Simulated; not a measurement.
# Single-point calculation, with input and output: TaN (part 2 of 2)

Continued. System: TaN (slab, 36 atoms in the cell). Method: DFT r2SCAN, scalar-relativistic, plane waves, PAW, no spin polarisation; cutoff 500 eV, 6×6×1 k-mesh, Gaussian smearing of 0.1 eV. The structure derives from an entry of the Crystallography Open Database. It belongs to a series of runs on one base structure; here: (1 1 1) slab cut from the bulk.

## Output, continued
```
  k-point 0: bands = ["-64.8251", "-64.8189", "-64.8029", "-64.7991", "-64.7723", "-64.7630", "-64.5805", "-64.5675", "-64.5575", "-64.5411", "-64.4539", "-64.4095", "-64.3689", "-64.3557", "-64.1233", "-64.0934", "-64.0520", "-64.0227", "-31.1513", "-31.0854", "-30.9918", "-30.9643", "-30.9554", "-30.9312", "-30.9050", "-30.8464", "-30.8240", "-30.8024", "-30.7844", "-30.7526", "-30.7059", "-30.6658", "-30.6631", "-30.6291", "-30.6092", "-30.6058", "-30.5674", "-30.5613", "-30.5240", "-30.5058",
      "-30.4856", "-30.4835", "-30.4721", "-30.4372", "-30.3804", "-30.3699", "-30.3484", "-30.3430", "-30.3409", "-30.3216", "-30.3061", "-30.2943", "-30.2423", "-30.2091", "-30.1867", "-30.1716", "-30.1550", "-30.1463", "-30.1404", "-30.1392", "-30.1237", "-30.1133", "-30.0765", "-30.0703", "-30.0607", "-30.0582", "-30.0309", "-30.0070", "-29.8791", "-29.8761", "-29.6853", "-29.5355", "-12.5436", "-11.8383", "-11.1130", "-10.9340", "-10.7758", "-10.6410", "-10.6255", "-10.5770",
      "-10.5031", "-10.3856", "-10.3658", "-10.2791", "-10.2148", "-9.7042", "-9.1466", "-8.9139", "-8.3858", "-7.0141", "-2.7437", "-2.1138", "-2.0073", "-1.7711", "-1.7551", "-1.7264", "-1.6045", "-1.5114", "-1.3551", "-1.1587", "-1.0383", "-0.9459", "-0.9281", "-0.8262", "-0.6585", "-0.4037", "-0.3043", "-0.2919", "-0.2363", "-0.2074", "-0.0646", "0.0019", "0.0740", "0.2236", "0.2639", "0.3094", "0.4607", "0.4671", "0.5473", "0.5690",
      "0.6673", "0.7235", "0.9393", "1.0236", "1.0512", "1.2083", "1.3721", "1.4389", "1.5006", "1.5907", "1.6882", "1.8033", "1.8299", "1.9677", "2.2254", "2.3994", "2.5464", "2.5927", "2.7007", "2.7822", "3.2891", "3.2910", "3.3719", "3.5818", "3.8335", "3.9281", "4.2346", "4.2758", "4.4130", "4.5209", "4.6237", "4.6596", "4.6658", "4.7403", "4.9410", "5.1127", "5.2943", "5.3275", "5.4564", "5.5348",
      "5.6789", "5.9107", "6.3392", "6.4432", "6.4906", "6.8021", "6.8234", "7.1189", "7.1513", "7.3025", "7.4051", "7.5224", "7.6480", "7.7389", "7.7848", "7.8087", "7.9050", "8.0979", "8.1221", "8.1471", "8.2383", "8.3858", "8.5326", "8.6116", "8.7353", "8.8115", "8.9181", "8.9290", "8.9635", "9.0241", "9.0912", "9.1456", "9.3550", "9.4745", "9.5030", "9.5866", "9.6146", "9.6529"]
  k-point 1: bands = ["-64.8241", "-64.8187", "-64.8031", "-64.8003", "-64.7730", "-64.7621", "-64.5808", "-64.5672", "-64.5574", "-64.5412", "-64.4538", "-64.4095", "-64.3692", "-64.3555", "-64.1233", "-64.0934", "-64.0521", "-64.0227", "-31.1516", "-31.0875", "-30.9958", "-30.9736", "-30.9442", "-30.9329", "-30.8949", "-30.8526", "-30.8234", "-30.7957", "-30.7908", "-30.7497", "-30.7092", "-30.6717", "-30.6547", "-30.6344", "-30.6187", "-30.5962", "-30.5660", "-30.5543", "-30.5222", "-30.5043",
      "-30.4962", "-30.4702", "-30.4632", "-30.4307", "-30.3830", "-30.3678", "-30.3500", "-30.3458", "-30.3313", "-30.3255", "-30.3002", "-30.2943", "-30.2479", "-30.2258", "-30.1872", "-30.1734", "-30.1545", "-30.1467", "-30.1401", "-30.1354", "-30.1248", "-30.1118", "-30.0780", "-30.0726", "-30.0626", "-30.0566", "-30.0324", "-30.0042", "-29.8889", "-29.8764", "-29.6859", "-29.5360", "-12.4394", "-11.7583", "-11.0841", "-10.9511", "-10.8436", "-10.7068", "-10.6402", "-10.5345",
      "-10.4889", "-10.4619", "-10.3551", "-10.3163", "-10.2442", "-9.6928", "-9.1877", "-8.8834", "-8.4263", "-7.0275", "-2.6455", "-2.1356", "-2.0373", "-1.8848", "-1.7978", "-1.7051", "-1.5713", "-1.3918", "-1.2513", "-1.1536", "-1.0919", "-0.9960", "-0.8633", "-0.8204", "-0.6615", "-0.5420", "-0.5093", "-0.4104", "-0.2442", "-0.1074", "-0.0542", "-0.0036", "0.0817", "0.1537", "0.2791", "0.3180", "0.4134", "0.5045", "0.5350", "0.5896",
      "0.7392", "0.8456", "0.9736", "1.0259", "1.1256", "1.2430", "1.3552", "1.4368", "1.4788", "1.5876", "1.7531", "1.8625", "1.9251", "2.0258", "2.2051", "2.3950", "2.4858", "2.5905", "2.6738", "2.7539", "3.1553", "3.2803", "3.4296", "3.6518", "3.7703", "3.9655", "4.1595", "4.1840", "4.3433", "4.3760", "4.5565", "4.6158", "4.7808", "4.8116", "4.9314", "5.0552", "5.2284", "5.4170", "5.4953", "5.6812",
      "5.8312", "6.0099", "6.2812", "6.3500", "6.4443", "6.7604", "6.8936", "7.1183", "7.2012", "7.3370", "7.4718", "7.6536", "7.7326", "7.7918", "7.8162", "7.9015", "8.0178", "8.0799", "8.1066", "8.2075", "8.2889", "8.4495", "8.4909", "8.6026", "8.6709", "8.7190", "8.8372", "8.9167", "8.9670", "9.1206", "9.1958", "9.2258", "9.2927", "9.4432", "9.5028", "9.5680", "9.6314", "9.6873"]
  k-point 2: bands = ["-64.8216", "-64.8184", "-64.8037", "-64.8031", "-64.7739", "-64.7606", "-64.5814", "-64.5665", "-64.5572", "-64.5414", "-64.4538", "-64.4096", "-64.3697", "-64.3551", "-64.1234", "-64.0934", "-64.0521", "-64.0227", "-31.1568", "-31.0850", "-31.0079", "-30.9777", "-30.9394", "-30.9235", "-30.8789", "-30.8608", "-30.8279", "-30.7954", "-30.7812", "-30.7561", "-30.7128", "-30.6852", "-30.6549", "-30.6300", "-30.6194", "-30.5920", "-30.5610", "-30.5447", "-30.5186", "-30.5076",
      "-30.4889", "-30.4661", "-30.4426", "-30.4150", "-30.3801", "-30.3673", "-30.3566", "-30.3457", "-30.3372", "-30.3186", "-30.3007", "-30.2795", "-30.2632", "-30.2449", "-30.1956", "-30.1780", "-30.1603", "-30.1454", "-30.1389", "-30.1336", "-30.1187", "-30.1086", "-30.0850", "-30.0733", "-30.0686", "-30.0565", "-30.0371", "-29.9894", "-29.9141", "-29.8773", "-29.6867", "-29.5371", "-12.1502", "-11.5548", "-11.2503", "-10.9846", "-10.9101", "-10.7432", "-10.6582", "-10.5809",
      "-10.5320", "-10.4517", "-10.4161", "-10.3608", "-10.2941", "-9.6454", "-9.2869", "-8.7978", "-8.5314", "-7.0532", "-2.4416", "-2.1798", "-2.0517", "-1.9289", "-1.8224", "-1.5641", "-1.5218", "-1.4546", "-1.2990", "-1.2454", "-1.0657", "-1.0109", "-0.9342", "-0.8770", "-0.7333", "-0.6358", "-0.5996", "-0.4695", "-0.3109", "-0.1892", "-0.1088", "-0.0269", "0.1502", "0.2257", "0.2837", "0.3673", "0.4479", "0.4799", "0.5637", "0.6761",
      "0.7851", "0.8848", "1.0405", "1.0716", "1.1764", "1.2893", "1.4344", "1.5194", "1.6074", "1.6900", "1.7734", "1.8593", "2.0008", "2.0926", "2.1769", "2.3519", "2.5053", "2.5522", "2.5963", "2.7434", "3.0224", "3.2222", "3.3942", "3.6321", "3.7595", "3.9193", "4.0962", "4.2036", "4.3245", "4.3899", "4.4713", "4.5351", "4.6630", "4.7760", "4.9030", "5.0278", "5.1608", "5.4528", "5.5549", "5.7293",
      "5.9240", "6.1895", "6.2620", "6.3742", "6.5058", "6.7280", "6.9657", "7.1795", "7.2448", "7.4525", "7.4950", "7.6500", "7.7403", "7.8217", "7.8766", "8.0162", "8.1130", "8.1823", "8.3014", "8.3449", "8.4103", "8.4727", "8.5692", "8.6305", "8.6760", "8.7512", "8.8563", "8.9500", "9.0445", "9.1341", "9.2416", "9.2936", "9.3505", "9.4324", "9.5106", "9.6058", "9.6355", "9.6950"]
  k-point 12: bands = ["-64.8175", "-64.8146", "-64.8094", "-64.8041", "-64.7785", "-64.7568", "-64.5830", "-64.5648", "-64.5568", "-64.5416", "-64.4536", "-64.4098", "-64.3708", "-64.3541", "-64.1235", "-64.0935", "-64.0522", "-64.0227", "-31.1961", "-31.0209", "-31.0136", "-30.9931", "-30.9316", "-30.9007", "-30.8812", "-30.8422", "-30.8263", "-30.7702", "-30.7591", "-30.7321", "-30.7303", "-30.7052", "-30.6792", "-30.6466", "-30.6259", "-30.6137", "-30.5863", "-30.5318", "-30.5072", "-30.5008",
      "-30.4781", "-30.4753", "-30.4577", "-30.4010", "-30.3740", "-30.3469", "-30.3464", "-30.3403", "-30.3160", "-30.3105", "-30.3028", "-30.2917", "-30.2792", "-30.2269", "-30.2251", "-30.1819", "-30.1674", "-30.1478", "-30.1447", "-30.1422", "-30.1295", "-30.1184", "-30.0970", "-30.0828", "-30.0620", "-30.0604", "-30.0137", "-29.9970", "-29.9185", "-29.8796", "-29.6873", "-29.5380", "-11.5131", "-11.1841", "-11.0681", "-11.0547", "-10.9690", "-10.8509", "-10.7137", "-10.6810",
      "-10.6603", "-10.6346", "-10.5676", "-10.5268", "-10.4491", "-9.5858", "-9.4594", "-8.9099", "-8.4287", "-7.1318", "-2.4889", "-2.2813", "-2.0377", "-1.8807", "-1.7574", "-1.7017", "-1.6417", "-1.6274", "-1.5961", "-1.4587", "-1.4305", "-1.3298", "-1.0880", "-0.9213", "-0.8077", "-0.7033", "-0.6912", "-0.5205", "-0.4955", "-0.1697", "-0.0299", "0.1331", "0.1893", "0.3815", "0.4432", "0.4658", "0.5897", "0.6168", "0.7190", "0.7803",
      "0.8528", "1.0094", "1.2773", "1.4327", "1.4735", "1.4955", "1.5458", "1.5496", "1.5689", "1.7017", "1.7415", "1.8579", "1.8725", "2.1049", "2.4135", "2.4690", "2.5224", "2.6064", "2.6448", "3.0196", "3.0345", "3.3620", "3.4611", "3.7372", "3.8493", "3.8707", "3.9404", "4.0138", "4.0910", "4.2063", "4.3376", "4.3737", "4.3817", "4.5771", "4.6904", "4.7437", "4.9196", "5.5165", "5.7085", "5.9569",
      "6.1783", "6.4583", "6.4967", "6.6825", "6.8301", "7.0348", "7.0799", "7.2784", "7.6749", "7.7747", "7.7833", "7.9376", "8.0380", "8.0964", "8.1346", "8.1658", "8.2924", "8.3404", "8.4088", "8.4876", "8.5930", "8.6107", "8.6405", "8.7361", "8.7645", "8.8009", "8.8239", "8.9457", "9.0261", "9.0968", "9.1777", "9.2149", "9.3534", "9.3664", "9.4838", "9.6709", "9.6733", "9.7516"]
```

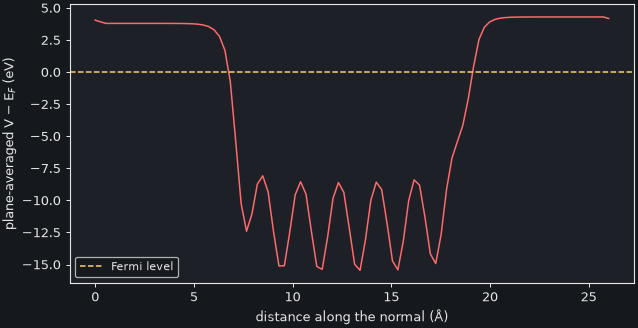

*Plane average of the electrostatic potential energy of an electron across the cell, from the Fermi level.*

The vacuum level lies 4.30 eV above the Fermi level on the upper side and 3.80 eV on the lower.

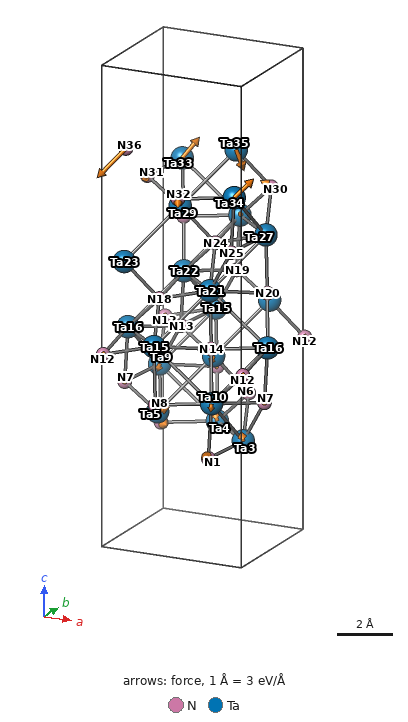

*Forces on the atoms as orange arrows (ball-and-stick view of the cell of the calculation, with the vacuum cut short, seen slightly off an axis; atoms are numbered from 1 in the order of the input); the smallest are left out.*

The largest act on N36 (4.63 eV/Å); Ta33, Ta34 (3.10 eV/Å); Ta35 (2.71 eV/Å); Ta29 (1.99 eV/Å), among others. The geometry is not a stationary point of this energy.

## Results in brief

- outcome: converged
- electrons treated: 324
- free energy: −185953.9362 eV
- work function, top face: 4.30 eV
- work function, bottom face: 3.80 eV
- Fermi energy: 6.272 eV
- gap on the k-point mesh: none (metallic)
- work function (upper face): 4.30 eV
- largest force (length of the vector): 4.628 eV/Å
- wall time: 74 s (CPU time 4.8 min)
- peak memory: 6 GiB

## Notes

Spin–orbit coupling is left out, which matters for Ta.

Hardware: 4 threads of Intel Xeon 6975P-C (Granite Rapids). The host was shared with other jobs. The program was a development build.
